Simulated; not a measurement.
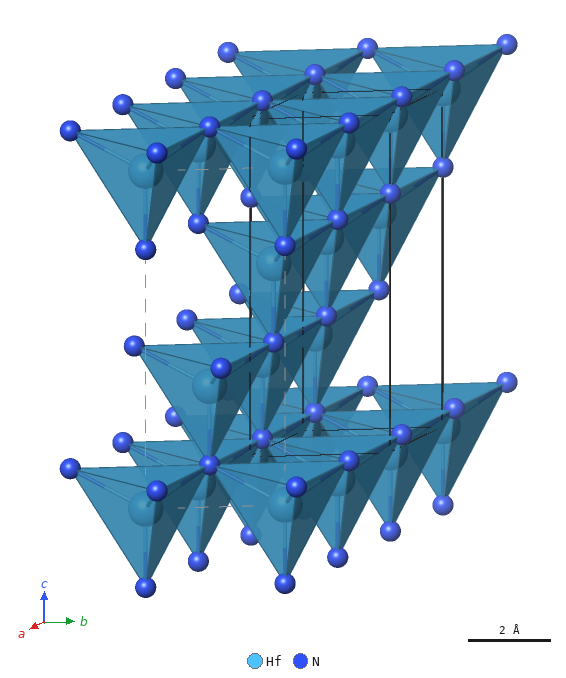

An orthographic polyhedral view of the structure, slightly off an axis. The drawing covers 3×1×1 cells, and the solid lines enclose one conventional unit cell. A few atoms beyond the faces are included.

Give a description of the structure.

- The formula is HfN.
- Space group R3m (No. 160), lattice rhombohedral (trigonal R).
- The cell holds 6 atoms (3 Hf, 3 N), Z = 3.
- The polyhedra are HfN4 tetrahedra; they share corners.
- Around each Hf lie four N in a distorted tetrahedral arrangement at about 2.0 to 2.2 Å. The coordination shell of N holds four Hf in a distorted tetrahedral arrangement at about 2.0 to 2.2 Å. Some metal-metal contacts may not be counted.
- The bonds build a three-dimensional framework.

It goes back to a structure listed in the Materials Project. The cell was then strained or its atoms displaced on purpose. An electronic-structure calculation with the program was run on it.

At this level of theory the run's own cell isn't at rest (force components up to 1.3 eV/Å), so its distances can differ from those at equilibrium, the more so the softer the solid.

Time and hardware: the PBEsol single point behind this (2 atoms in its input) needed 27 s of wall time on one thread of Arm Neoverse V1, with a peak memory of 0.51 GiB. Launch command: `dft run input.yaml --threads 1 --pin off --max-ram 2560MiB --backend cpu --events-out ev --progress --plain --runs-dir out`. The host was shared with other jobs. The program was a development build.
